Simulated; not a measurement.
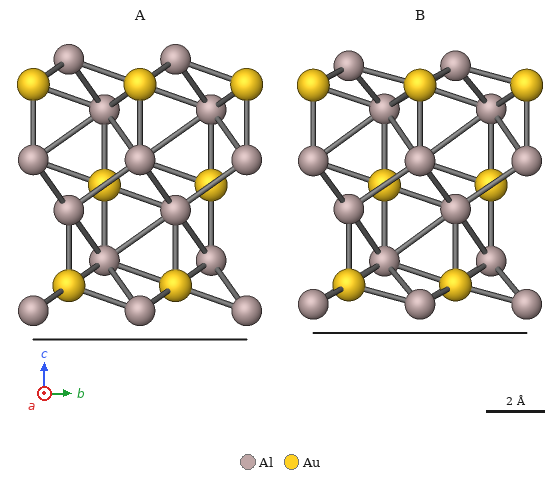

Two geometries of a slab of composition Al2Au (cut from the Fm-3m phase), drawn at one scale. One is the start of a relaxation, the other its converged end. Style: ball-and-stick. Shown: the 1 × 2 repeat of the cell, outlined in the plane, without the vacuum, along the a axis.

The calculation used DFT PBE, scalar-relativistic, plane waves, PAW. (plane-wave cutoff 420 eV; k-point mesh 9 × 9 × 1; occupations gaussian; smearing width 0.1 eV; no spin polarisation; dipole correction; atoms relaxed in a fixed cell; force threshold 0.02 eV/Å; at most 60 steps)

Question: Which of the two is the end point?

Answer: Structure B is the relaxed one. The slab is the (1 1 1) face of Al2Au. The energy falls by 90.4 meV per cell of the calculation in 4 accepted moves (8 points after the start). The largest force component goes from 0.43 to 0.0047 eV/Å. The line search rejected the trial steps at points 3, 5, 7 of the run, counted from 0. 1 step only repeated the SCF at the same geometry. The largest moves relative to the layer's centre, 0.23 Å, are those of Al atoms. By element the largest moves are Al 0.23 Å, Au 0.02 Å. The cell doesn't change. Near-neighbour distances that change, for instance: Al–Al 3.030 → 2.893 Å, Al–Au 2.624 → 2.564 Å, Al–Al 3.030 → 2.988 Å, Al–Al 3.030 → 3.066 Å. Among the angles between lasting bonds that change: Au–Al–Au 109.5° → 113.4°.

Run time: the PBE relaxation behind this (9 atoms in its input) took 80 s of wall time on 2 threads of Intel Xeon Platinum 8488C (Sapphire Rapids), with a peak memory of 0.67 GiB. Launch command: `dft run input.yaml --threads 2 --pin off --max-ram 4096MiB --backend cpu --events-out ev --progress --plain --runs-dir out`. The host was shared, so the time is rough. The program was a development build.
